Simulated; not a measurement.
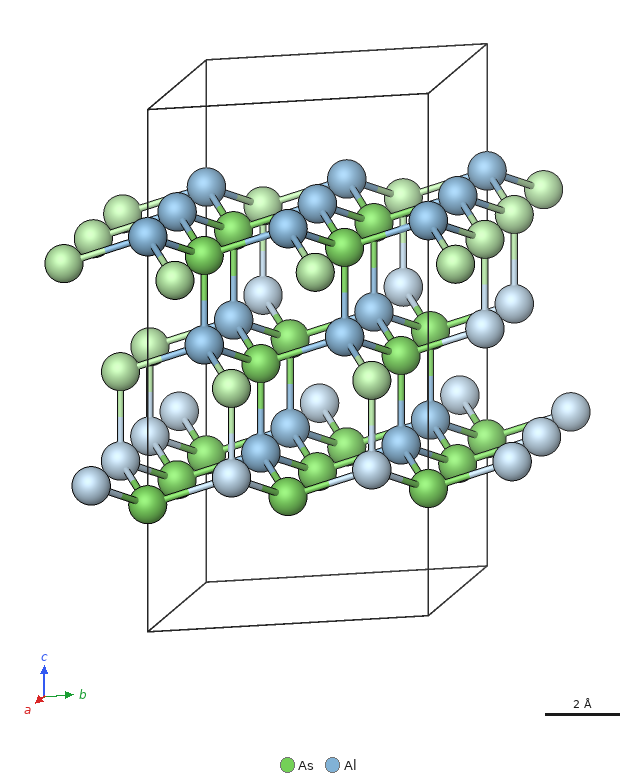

Fig. 1: The input geometry (ball-and-stick view of the 2 × 2 repeat of the cell, with the vacuum cut short, seen slightly off an axis; neighbours outside the cell are drawn fainter). An atom can appear more than once, as a periodic image.

**Geometry relaxation, with input and output: AlAs (part 1 of 2)**

System: AlAs (slab, 6 atoms in the cell).
Method: DFT PBEsol, scalar-relativistic, plane waves, PAW, no spin polarisation.

The structure derives from an entry of the Crystallography Open Database. The input holds or restrains some coordinates. It belongs to a series of runs on one base structure; here: clean slab, lower half held.

### What the program printed
```
Engine: dft, x86_64-unknown-linux-gnu
Pseudopotentials: kind: paw
Pseudopotential: As, paw, valence charge 15, recommended cutoff 420 eV (normal), As.paw
Pseudopotential: Al, paw, valence charge 3, recommended cutoff 420 eV (normal), Al.paw
Functional definition: PBEsol
  exchange = pbesol_x
  correlation = pbesol_c
Crystal: 6 atoms, lattice volume = 339.823 Å³
Basis set: ecut = 420 eV, 6669 PW (Γ), exchange–correlation on 54×54×360 points (8 copies of the dense FFT grid, shifted against one another)
Bands: 33, of which v1, the nominal top of the filled ones, is band 27 counted from 1 (26 counted from 0)
Symmetry: 6 space group operations
Space group: P3m1 (ITA 156), of the structure as read, at distance tolerance 7.0e-5 Å
k-points: 12 of 81 (time reversal used)
Non-local potential: As, projectors of the file, l = 0: 2, l = 1: 2, l = 2: 3, l = 3: 1
Non-local potential: Al, projectors of the file, l = 0: 2, l = 1: 2, l = 2: 1
PAW form: soft (Blöchl's): semilocal exchange-correlation on the pseudo side does not see the compensation charge
PAW frozen core: As, regenerated for the run's functional, and the local potential with it (the file was generated under x = pbe(κ = 0.804, μ = 0.2195149727645171), c = pbe(β = 0.06672455060314922))
PAW frozen core: Al, regenerated for the run's functional, and the local potential with it (the file was generated under x = pbe(κ = 0.804, μ = 0.2195149727645171), c = pbe(β = 0.06672455060314922))
PAW one-centre angular grid: As, 590 points (default); XC on 64 Gauss nodes
PAW one-centre angular grid: Al, 110 points (default); XC on 64 Gauss nodes
Initial density: superposition of atomic densities (neutral atoms: chi_scale 0, normalization atom), corrected by the library's trained network
Initial wavefunctions: pseudopotential atomic-orbital guess
Functional: x = pbesol(κ = 0.804, μ = 0.12345679012345678), c = pbesol(β = 0.046)
SCF iter   1: F=—  HF=-16012.919290 eV  |F-HF|=—  |Δ(HF+E_count)|=         —  Δρ=5.32e-3  dr2=2.92e0  ethr=1.77e-3  p=0.155 e·Å  D=8.26e-2 V/Å  ΔV_dip=-2.01 eV  dr2_dipole=1.60e0  V_vac-E_F(+/−)=3.66/5.67 eV  ⟨swp⟩=8.4  Hψ=1927  notcnv=0
efield: sawtooth ramp at fractional position 0.9800 (placed from the atoms, in the widest stretch of the axis that holds none; the zero of the levels goes with the place), width 0.0400; the density the first Hamiltonian is built on has a dipole p = 0.155 e·Å; the dipole correction subtracts the counter field D = 8.26e-2 V/Å, which shifts the + side's vacuum level by -2.01 eV against the − side's; the planar-averaged density in the ramp window peaks in size at 3.2e-6 e/Å³
preconditioner: auto → Resta (q_TF=auto, 2.008 Å⁻¹)  ε∞=2.7  [insulator: Δε(μ)=0.224 eV  Ē_g=7.664 eV  σ=0.050 eV  W_gap=1.00  n_scr=56 (ndim 8)  ℏωp=9.9 eV  f_vac=0.546  D(μ)=0.01/eV (n_scr^D=0)  ε∞_Penn≈2.7  vacuum switching on, ρ_ref=4.3e-3 e/Å³]
SCF iter   2: F=—  HF=-16022.099344 eV  |F-HF|=—  |Δ(HF+E_count)|=    9.18e0  Δρ=4.53e-2  dr2=3.13e2  ethr=1.77e-3  p=0.627 e·Å  D=3.34e-1 V/Å  ΔV_dip=-8.14 eV  dr2_dipole=1.78e2  V_vac-E_F(+/−)=0.04/8.17 eV  ⟨swp⟩=4.7  Hψ=715  notcnv=0  defer=20  recentre
preconditioner: auto → LDOS  [insulator: Δε(μ)=0.124 eV  Ē_g=7.019 eV  σ=0.050 eV  W_gap=0.83  n_scr=56 (ndim 8)  ℏωp=9.8 eV  f_vac=0.546  D(μ)=1.34/eV (n_scr^D=6)  ε∞_Penn≈2.9  β→1.0]
SCF iter   3: F=—  HF=-16012.865250 eV  |F-HF|=—  |Δ(HF+E_count)|=    9.23e0  Δρ=3.65e-3  dr2=1.42e0  ethr=1.77e-3  p=0.168 e·Å  D=8.96e-2 V/Å  ΔV_dip=-2.18 eV  dr2_dipole=7.66e-1  V_vac-E_F(+/−)=3.58/5.76 eV  ⟨swp⟩=3.4  Hψ=667  notcnv=0  defer=17
SCF iter   4: F=—  HF=-16012.834172 eV  |F-HF|=—  |Δ(HF+E_count)|=   3.11e-2  Δρ=2.67e-3  dr2=4.86e-1  ethr=1.77e-3  p=0.192 e·Å  D=1.02e-1 V/Å  ΔV_dip=-2.49 eV  dr2_dipole=2.84e-1  V_vac-E_F(+/−)=3.42/5.91 eV  ⟨swp⟩=1.5  Hψ=500  notcnv=0  defer=12
SCF iter   5: F=—  HF=-16012.839750 eV  |F-HF|=—  |Δ(HF+E_count)|=   5.58e-3  Δρ=2.76e-3  dr2=4.40e-1  ethr=9.00e-4  p=0.175 e·Å  D=9.34e-2 V/Å  ΔV_dip=-2.28 eV  dr2_dipole=2.51e-1  V_vac-E_F(+/−)=3.49/5.77 eV  ⟨swp⟩=1.8  Hψ=443  notcnv=0  defer=13
SCF iter   6: F=—  HF=-16012.834947 eV  |F-HF|=—  |Δ(HF+E_count)|=   4.80e-3  Δρ=2.40e-3  dr2=3.66e-1  ethr=8.15e-4  p=0.181 e·Å  D=9.65e-2 V/Å  ΔV_dip=-2.35 eV  dr2_dipole=2.04e-1  V_vac-E_F(+/−)=3.48/5.83 eV  ⟨swp⟩=1.0  Hψ=383  notcnv=0  defer=13
SCF iter   7: F=—  HF=-16012.831549 eV  |F-HF|=—  |Δ(HF+E_count)|=   3.40e-3  Δρ=1.90e-3  dr2=2.35e-1  ethr=6.77e-4  p=0.180 e·Å  D=9.58e-2 V/Å  ΔV_dip=-2.33 eV  dr2_dipole=1.37e-1  V_vac-E_F(+/−)=3.46/5.80 eV  ⟨swp⟩=1.0  Hψ=383  notcnv=0  defer=13
SCF iter   8: F=—  HF=-16012.827727 eV  |F-HF|=—  |Δ(HF+E_count)|=   3.82e-3  Δρ=5.19e-4  dr2=5.78e-3  ethr=4.35e-4  p=0.184 e·Å  D=9.82e-2 V/Å  ΔV_dip=-2.39 eV  dr2_dipole=3.02e-3  V_vac-E_F(+/−)=3.44/5.83 eV  ⟨swp⟩=1.2  Hψ=386  notcnv=0  defer=13
SCF iter   9: F=—  HF=-16012.827484 eV  |F-HF|=—  |Δ(HF+E_count)|=   2.43e-4  Δρ=1.97e-4  dr2=3.46e-4  ethr=1.07e-5  p=0.185 e·Å  D=9.88e-2 V/Å  ΔV_dip=-2.41 eV  dr2_dipole=2.08e-5  V_vac-E_F(+/−)=3.44/5.84 eV  ⟨swp⟩=1.1  Hψ=397  notcnv=0  defer=13
SCF iter  10: F=—  HF=-16012.827410 eV  |F-HF|=—  |Δ(HF+E_count)|=   7.47e-5  Δρ=5.28e-5  dr2=1.26e-4  ethr=6.40e-7  p=0.186 e·Å  D=9.90e-2 V/Å  ΔV_dip=-2.41 eV  dr2_dipole=5.80e-5  V_vac-E_F(+/−)=3.44/5.85 eV  ⟨swp⟩=2.1  Hψ=533  notcnv=0  defer=13
SCF iter  11: F=-16012.827398 eV  HF=-16012.827406 eV  |F-HF|=7.80e-6  |Δ(HF+E_count)|=   4.03e-6  Δρ=1.48e-5  dr2=4.89e-6  ethr=4.17e-8  p=0.186 e·Å  D=9.89e-2 V/Å  ΔV_dip=-2.41 eV  dr2_dipole=2.45e-6  V_vac-E_F(+/−)=3.44/5.85 eV  ⟨swp⟩=20.6  Hψ=3706  notcnv=0
SCF 1 converged in 11 iterations: F = -16012.827398 eV  dr2 = 4.89e-6
  greatest PAW one-centre occupation: 0.999 electrons in one spin orbital (limit 2), on the As atom at site 0 (counted from 0), in its partial waves of l = 2
relax step   1: F+E_penalty+E_count = -16012.82739789 eV  Δ(F+E_penalty+E_count) = +0.000e0 eV  max|allowed force component| = 8.809e-1 eV/Å  Δτ_max = 0.0000 Å  (11 SCF iters, dr2 threshold 2.25e-5 eV, accepted)
Initial density: handed on by an earlier stage of this run
Initial wavefunctions: those handed on with the density
iter 1 solved again at ethr=1.61e-3 eV; its pass at ethr=3.10e-3 eV (dr2=8.67e-1 eV) is discarded
SCF iter   1: F=—  HF=-16012.902948 eV  |F-HF|=—  |Δ(HF+E_count)|=         —  Δρ=2.94e-3  dr2=8.08e-1  ethr=1.61e-3  p=0.186 e·Å  D=9.89e-2 V/Å  ΔV_dip=-2.41 eV  dr2_dipole=4.47e-1  V_vac-E_F(+/−)=3.34/5.75 eV  ⟨swp⟩=1.0  Hψ=1424  notcnv=0  defer=13
efield: sawtooth ramp at fractional position 0.9800 (handed on by an earlier solve), width 0.0400; the density the first Hamiltonian is built on has a dipole p = 0.186 e·Å; the dipole correction subtracts the counter field D = 9.89e-2 V/Å, which shifts the + side's vacuum level by -2.41 eV against the − side's; the planar-averaged density in the ramp window peaks in size at 3.8e-7 e/Å³
preconditioner: auto → LDOS  [insulator: Δε(μ)=0.148 eV  Ē_g=7.662 eV  σ=0.050 eV  W_gap=0.73  n_scr=56 (ndim 8)  ℏωp=9.9 eV  f_vac=0.550  D(μ)=1.85/eV (n_scr^D=6)  ε∞_Penn≈2.7  β→1.0]
SCF iter   2: F=—  HF=-16013.026070 eV  |F-HF|=—  |Δ(HF+E_count)|=   1.23e-1  Δρ=1.14e-2  dr2=1.12e1  ethr=1.50e-3  p=0.248 e·Å  D=1.32e-1 V/Å  ΔV_dip=-3.22 eV  dr2_dipole=6.62e0  V_vac-E_F(+/−)=3.09/6.30 eV  ⟨swp⟩=2.4  Hψ=491  notcnv=0  defer=14  recentre
SCF iter   3: F=—  HF=-16012.890660 eV  |F-HF|=—  |Δ(HF+E_count)|=   1.35e-1  Δρ=1.91e-3  dr2=3.55e-1  ethr=1.50e-3  p=0.190 e·Å  D=1.01e-1 V/Å  ΔV_dip=-2.47 eV  dr2_dipole=1.96e-1  V_vac-E_F(+/−)=3.35/5.82 eV  ⟨swp⟩=1.3  Hψ=489  notcnv=0  defer=15
SCF iter   4: F=—  HF=-16012.885404 eV  |F-HF|=—  |Δ(HF+E_count)|=   5.26e-3  Δρ=7.38e-4  dr2=3.22e-2  ethr=6.57e-4  p=0.195 e·Å  D=1.04e-1 V/Å  ΔV_dip=-2.53 eV  dr2_dipole=1.45e-2  V_vac-E_F(+/−)=3.33/5.85 eV  ⟨swp⟩=1.2  Hψ=392  notcnv=0  defer=16
SCF iter   5: F=—  HF=-16012.884576 eV  |F-HF|=—  |Δ(HF+E_count)|=   8.27e-4  Δρ=2.70e-4  dr2=3.63e-3  ethr=5.96e-5  p=0.196 e·Å  D=1.04e-1 V/Å  ΔV_dip=-2.54 eV  dr2_dipole=1.67e-3  V_vac-E_F(+/−)=3.33/5.88 eV  ⟨swp⟩=1.1  Hψ=389  notcnv=0  defer=16
SCF iter   6: F=—  HF=-16012.884491 eV  |F-HF|=—  |Δ(HF+E_count)|=   8.53e-5  Δρ=1.24e-4  dr2=9.19e-4  ethr=6.71e-6  p=0.196 e·Å  D=1.05e-1 V/Å  ΔV_dip=-2.55 eV  dr2_dipole=4.59e-4  V_vac-E_F(+/−)=3.34/5.89 eV  ⟨swp⟩=1.6  Hψ=405  notcnv=0  defer=16
SCF iter   7: F=—  HF=-16012.884469 eV  |F-HF|=—  |Δ(HF+E_count)|=   2.19e-5  Δρ=5.89e-5  dr2=2.07e-4  ethr=1.70e-6  p=0.196 e·Å  D=1.05e-1 V/Å  ΔV_dip=-2.55 eV  dr2_dipole=9.87e-5  V_vac-E_F(+/−)=3.34/5.89 eV  ⟨swp⟩=1.9  Hψ=432  notcnv=0  defer=16
SCF iter   8: F=-16012.884441 eV  HF=-16012.884463 eV  |F-HF|=2.20e-5  |Δ(HF+E_count)|=   5.64e-6  Δρ=1.76e-5  dr2=1.57e-5  ethr=8.98e-8  p=0.196 e·Å  D=1.05e-1 V/Å  ΔV_dip=-2.55 eV  dr2_dipole=7.29e-6  V_vac-E_F(+/−)=3.34/5.89 eV  ⟨swp⟩=19.4  Hψ=3395  notcnv=0
SCF 2 converged in 8 iterations: F = -16012.884441 eV  dr2 = 1.57e-5
relax step   2: F+E_penalty+E_count = -16012.88444148 eV  Δ(F+E_penalty+E_count) = -5.704e-2 eV  max|allowed force component| = 3.168e-1 eV/Å  Δτ_max = 0.0952 Å  (8 SCF iters, dr2 threshold 4.85e-5 eV, accepted)
SCF iter   1: F=—  HF=-16012.895071 eV  |F-HF|=—  |Δ(HF+E_count)|=         —  Δρ=1.42e-3  dr2=1.26e-1  ethr=2.58e-3  p=0.196 e·Å  D=1.05e-1 V/Å  ΔV_dip=-2.55 eV  dr2_dipole=6.26e-2  V_vac-E_F(+/−)=3.32/5.87 eV  ⟨swp⟩=3.1  Hψ=685  notcnv=0  defer=15
efield: sawtooth ramp at fractional position 0.9800 (handed on by an earlier solve), width 0.0400; the density the first Hamiltonian is built on has a dipole p = 0.196 e·Å; the dipole correction subtracts the counter field D = 1.05e-1 V/Å, which shifts the + side's vacuum level by -2.55 eV against the − side's; the planar-averaged density in the ramp window peaks in size at 4.1e-7 e/Å³
preconditioner: auto → LDOS  [metal: Δε(μ)=0.040 eV  Ē_g=7.633 eV  σ=0.050 eV  W_gap=0.39  n_scr=56 (ndim 8)  ℏωp=9.9 eV  f_vac=0.549  D(μ)=2.91/eV (n_scr^D=8)  β→1.0]
SCF iter   2: F=—  HF=-16012.896900 eV  |F-HF|=—  |Δ(HF+E_count)|=   1.83e-3  Δρ=1.81e-3  dr2=2.46e-1  ethr=2.34e-4  p=0.211 e·Å  D=1.12e-1 V/Å  ΔV_dip=-2.73 eV  dr2_dipole=1.42e-1  V_vac-E_F(+/−)=3.26/6.00 eV  ⟨swp⟩=2.2  Hψ=547  notcnv=0  defer=15
SCF iter   3: F=—  HF=-16012.892735 eV  |F-HF|=—  |Δ(HF+E_count)|=   4.17e-3  Δρ=3.73e-4  dr2=9.34e-3  ethr=2.34e-4  p=0.199 e·Å  D=1.06e-1 V/Å  ΔV_dip=-2.58 eV  dr2_dipole=5.29e-3  V_vac-E_F(+/−)=3.30/5.89 eV  ⟨swp⟩=1.6  Hψ=398  notcnv=0  defer=15
SCF iter   4: F=—  HF=-16012.892590 eV  |F-HF|=—  |Δ(HF+E_count)|=   1.44e-4  Δρ=5.95e-5  dr2=8.04e-5  ethr=1.73e-5  p=0.201 e·Å  D=1.07e-1 V/Å  ΔV_dip=-2.60 eV  dr2_dipole=1.70e-5  V_vac-E_F(+/−)=3.30/5.90 eV  ⟨swp⟩=1.1  Hψ=382  notcnv=0  defer=15
SCF iter   5: F=—  HF=-16012.892590 eV  |F-HF|=—  |Δ(HF+E_count)|=   8.45e-8  Δρ=1.99e-5  dr2=5.73e-6  ethr=1.16e-8  p=0.201 e·Å  D=1.07e-1 V/Å  ΔV_dip=-2.60 eV  dr2_dipole=1.83e-6  V_vac-E_F(+/−)=3.30/5.90 eV  ⟨swp⟩=19.2  Hψ=3813  notcnv=0
SCF iter   6: F=-16012.892582 eV  HF=-16012.892591 eV  |F-HF|=8.86e-6  |Δ(HF+E_count)|=   6.70e-7  Δρ=1.25e-5  dr2=5.91e-6  ethr=1.06e-8  p=0.201 e·Å  D=1.07e-1 V/Å  ΔV_dip=-2.60 eV  dr2_dipole=3.48e-6  V_vac-E_F(+/−)=3.30/5.90 eV  ⟨swp⟩=11.8  Hψ=3076  notcnv=0
SCF 3 converged in 6 iterations: F = -16012.892582 eV  dr2 = 5.91e-6
relax step   3: F+E_penalty+E_count = -16012.89258177 eV  Δ(F+E_penalty+E_count) = -8.140e-3 eV  max|allowed force component| = 2.839e-2 eV/Å  Δτ_max = 0.0458 Å  (6 SCF iters, dr2 threshold 6.27e-6 eV, accepted)
iter 1 solved again at ethr=1.23e-8 eV; its pass at ethr=3.10e-3 eV (dr2=6.62e-6 eV) is discarded
SCF iter   1: F=—  HF=-16012.892582 eV  |F-HF|=—  |Δ(HF+E_count)|=         —  Δρ=1.30e-5  dr2=6.62e-6  ethr=1.23e-8  p=0.201 e·Å  D=1.07e-1 V/Å  ΔV_dip=-2.60 eV  dr2_dipole=3.90e-6  V_vac-E_F(+/−)=3.30/5.90 eV  ⟨swp⟩=1.0  Hψ=1080  notcnv=0
efield: sawtooth ramp at fractional position 0.9800 (handed on by an earlier solve), width 0.0400; the density the first Hamiltonian is built on has a dipole p = 0.201 e·Å; the dipole correction subtracts the counter field D = 1.07e-1 V/Å, which shifts the + side's vacuum level by -2.60 eV against the − side's; the planar-averaged density in the ramp window peaks in size at 4.3e-7 e/Å³
preconditioner: auto → LDOS  [insulator: Δε(μ)=0.081 eV  Ē_g=7.623 eV  σ=0.050 eV  W_gap=0.61  n_scr=56 (ndim 8)  ℏωp=9.9 eV  f_vac=0.549  D(μ)=3.67/eV (n_scr^D=10)  ε∞_Penn≈2.7  β→1.0]
SCF iter   2: F=—  HF=-16012.892591 eV  |F-HF|=—  |Δ(HF+E_count)|=   8.72e-6  Δρ=1.04e-5  dr2=3.63e-6  ethr=1.23e-8  p=0.200 e·Å  D=1.07e-1 V/Å  ΔV_dip=-2.60 eV  dr2_dipole=1.89e-6  V_vac-E_F(+/−)=3.30/5.90 eV  ⟨swp⟩=2.0  Hψ=437  notcnv=0
SCF iter   3: F=—  HF=-16012.892591 eV  |F-HF|=—  |Δ(HF+E_count)|=   9.68e-8  Δρ=4.16e-6  dr2=6.76e-7  ethr=6.73e-9  p=0.200 e·Å  D=1.07e-1 V/Å  ΔV_dip=-2.60 eV  dr2_dipole=3.68e-7  V_vac-E_F(+/−)=3.30/5.90 eV  ⟨swp⟩=1.9  Hψ=392  notcnv=0
SCF iter   4: F=-16012.892590 eV  HF=-16012.892590 eV  |F-HF|=4.10e-8  |Δ(HF+E_count)|=   1.76e-9  Δρ=2.01e-6  dr2=5.64e-8  ethr=1.85e-10  p=0.200 e·Å  D=1.07e-1 V/Å  ΔV_dip=-2.60 eV  dr2_dipole=2.12e-9  V_vac-E_F(+/−)=3.30/5.90 eV  ⟨swp⟩=10.3  Hψ=2792  notcnv=0
SCF 4 converged in 4 iterations: F = -16012.892590 eV  dr2 = 5.64e-8
relax step   4: F+E_penalty+E_count = -16012.89259046 eV  Δ(F+E_penalty+E_count) = -8.685e-6 eV  max|allowed force component| = 2.896e-2 eV/Å  Δτ_max = 0.0000 Å  (4 SCF iters, accepted)
SCF iter   1: F=—  HF=-16012.893117 eV  |F-HF|=—  |Δ(HF+E_count)|=         —  Δρ=5.28e-4  dr2=2.26e-2  ethr=7.12e-4  p=0.200 e·Å  D=1.07e-1 V/Å  ΔV_dip=-2.60 eV  dr2_dipole=1.25e-2  V_vac-E_F(+/−)=3.29/5.89 eV  ⟨swp⟩=2.0  Hψ=643  notcnv=0  defer=15
efield: sawtooth ramp at fractional position 0.9800 (handed on by an earlier solve), width 0.0400; the density the first Hamiltonian is built on has a dipole p = 0.200 e·Å; the dipole correction subtracts the counter field D = 1.07e-1 V/Å, which shifts the + side's vacuum level by -2.60 eV against the − side's; the planar-averaged density in the ramp window peaks in size at 4.3e-7 e/Å³
preconditioner: auto → LDOS  [insulator: Δε(μ)=0.081 eV  Ē_g=7.635 eV  σ=0.050 eV  W_gap=0.55  n_scr=56 (ndim 8)  ℏωp=9.9 eV  f_vac=0.551  D(μ)=3.39/eV (n_scr^D=10)  ε∞_Penn≈2.7  β→1.0]
SCF iter   2: F=—  HF=-16012.893326 eV  |F-HF|=—  |Δ(HF+E_count)|=   2.08e-4  Δρ=5.81e-4  dr2=2.87e-2  ethr=4.19e-5  p=0.205 e·Å  D=1.09e-1 V/Å  ΔV_dip=-2.66 eV  dr2_dipole=1.66e-2  V_vac-E_F(+/−)=3.27/5.93 eV  ⟨swp⟩=1.0  Hψ=492  notcnv=0  defer=15
SCF iter   3: F=—  HF=-16012.892876 eV  |F-HF|=—  |Δ(HF+E_count)|=   4.49e-4  Δρ=1.42e-4  dr2=8.56e-4  ethr=4.19e-5  p=0.201 e·Å  D=1.07e-1 V/Å  ΔV_dip=-2.61 eV  dr2_dipole=4.76e-4  V_vac-E_F(+/−)=3.29/5.90 eV  ⟨swp⟩=1.0  Hψ=381  notcnv=0  defer=15
SCF iter   4: F=—  HF=-16012.892858 eV  |F-HF|=—  |Δ(HF+E_count)|=   1.81e-5  Δρ=2.18e-5  dr2=1.31e-5  ethr=1.59e-6  p=0.201 e·Å  D=1.07e-1 V/Å  ΔV_dip=-2.61 eV  dr2_dipole=4.94e-6  V_vac-E_F(+/−)=3.29/5.90 eV  ⟨swp⟩=1.3  Hψ=386  notcnv=0  defer=15
SCF iter   5: F=—  HF=-16012.892875 eV  |F-HF|=—  |Δ(HF+E_count)|=   1.70e-5  Δρ=9.24e-6  dr2=2.13e-6  ethr=2.43e-8  p=0.201 e·Å  D=1.07e-1 V/Å  ΔV_dip=-2.61 eV  dr2_dipole=9.43e-7  V_vac-E_F(+/−)=3.29/5.90 eV  ⟨swp⟩=2.0  Hψ=523  notcnv=0  defer=15
SCF iter   6: F=—  HF=-16012.892875 eV  |F-HF|=—  |Δ(HF+E_count)|=   9.58e-8  Δρ=4.17e-6  dr2=4.81e-7  ethr=3.95e-9  p=0.201 e·Å  D=1.07e-1 V/Å  ΔV_dip=-2.61 eV  dr2_dipole=1.86e-7  V_vac-E_F(+/−)=3.29/5.90 eV  ⟨swp⟩=1.5  Hψ=398  notcnv=0  defer=15
SCF iter   7: F=—  HF=-16012.892875 eV  |F-HF|=—  |Δ(HF+E_count)|=   9.10e-9  Δρ=1.85e-6  dr2=1.31e-7  ethr=8.91e-10  p=0.201 e·Å  D=1.07e-1 V/Å  ΔV_dip=-2.61 eV  dr2_dipole=5.74e-8  V_vac-E_F(+/−)=3.29/5.90 eV  ⟨swp⟩=2.5  Hψ=625  notcnv=0  defer=15
SCF iter   8: F=-16012.892875 eV  HF=-16012.892875 eV  |F-HF|=2.31e-8  |Δ(HF+E_count)|=   4.94e-9  Δρ=7.72e-7  dr2=1.99e-8  ethr=1.85e-10  p=0.201 e·Å  D=1.07e-1 V/Å  ΔV_dip=-2.61 eV  dr2_dipole=9.76e-9  V_vac-E_F(+/−)=3.29/5.90 eV  ⟨swp⟩=16.2  Hψ=2889  notcnv=0
SCF 5 converged in 8 iterations: F = -16012.892875 eV  dr2 = 1.99e-8
relax step   5: F+E_penalty+E_count = -16012.89287516 eV  Δ(F+E_penalty+E_count) = -2.847e-4 eV  max|allowed force component| = 3.800e-3 eV/Å  Δτ_max = 0.0216 Å  (8 SCF iters, accepted)
```

A run of the PBEsol relaxation behind this (6 atoms in its input) took 37 s on 2 threads of Intel Xeon Platinum 8259CL (Skylake/Cascade Lake), with a peak memory of 0.61 GiB. The command was `dft run input.yaml --threads 2 --pin off --max-ram 5120MiB --backend cpu --events-out ev --progress --plain --runs-dir out`. The host was shared, and the program was a development build.
